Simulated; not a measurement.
# Single-point calculation, with input and output: Hf₃₆S₁₈N (part 3 of 3)

The same run, continued: Hf₃₆S₁₈N (defect cell, 55 atoms in the cell); DFT PBE, scalar-relativistic, plane waves, PAW, spin-polarised; cutoff 420 eV, 3×3×1 k-mesh, Gaussian smearing of 0.05 eV, collinear spins. The structure derives from a Materials Project entry.

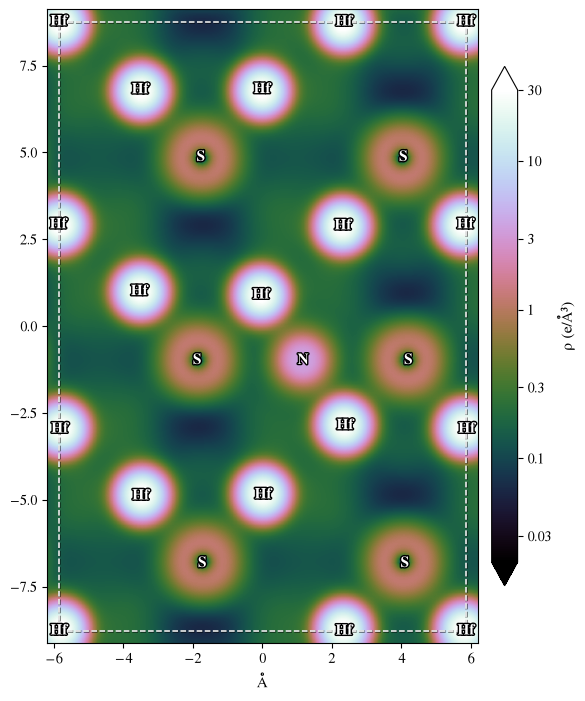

**Figure 1.** Valence pseudo-density on the (110) plane of the calculation cell. Hf–N (2.23 Å): ρ at the midpoint is about 0.55 e/Å³. Hf–S (2.62 Å): the density is about 0.36 e/Å³ at the midpoint. Hf–Hf (3.02 Å): ρ is about 0.22 e/Å³ halfway. Hf–S (2.62 Å): ρ at the midpoint is about 0.36 e/Å³. Hf–Hf (3.09 Å): ρ at the midpoint is about 0.21 e/Å³. Away from the nuclei the density in this plane falls to 0.06 e/Å³ at its lowest. The plotted fields are those of the smooth pseudo-waves, so they aren't physical inside the PAW spheres.

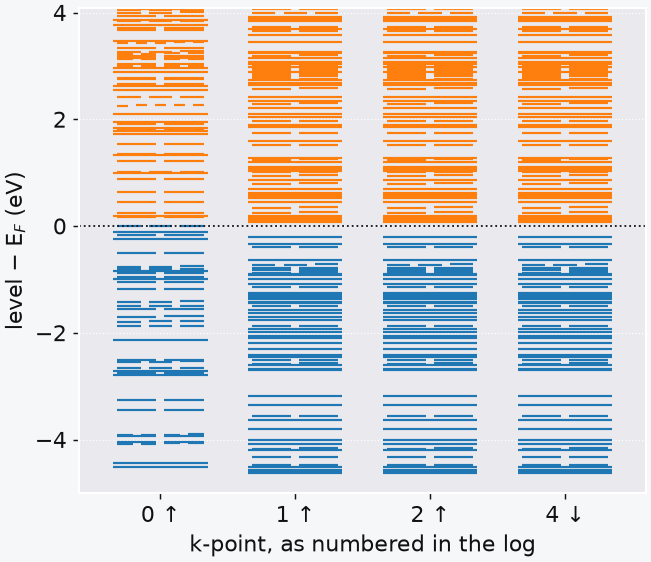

**Figure 2.** Kohn–Sham levels near the Fermi level (dotted) at the few k-points that the log prints; levels within 0.02 eV of each other stand side by side. The system is metallic on the full mesh.

**Results in brief**

| quantity | value |
| --- | --- |
| outcome | converged |
| electrons treated | 1049 |
| free energy | −582647.5189 eV |
| Fermi energy | 18.536 eV |
| gap on the k-point mesh | none (metallic) |
| net moment of the cell | 0.00 μB |
| integrated absolute moment | 0.00 μB |
| largest force (length of the vector) | 0.011 eV/Å |
| wall time | 19 min (CPU time 2.3 h) |
| peak memory | 8.1 GiB |

**Remarks**

Notes on the run: starting moments were lost or changed. Spin–orbit coupling is left out, which matters for Hf. The k-point mesh may be coarse for a cell of this size, so the results may not be converged.
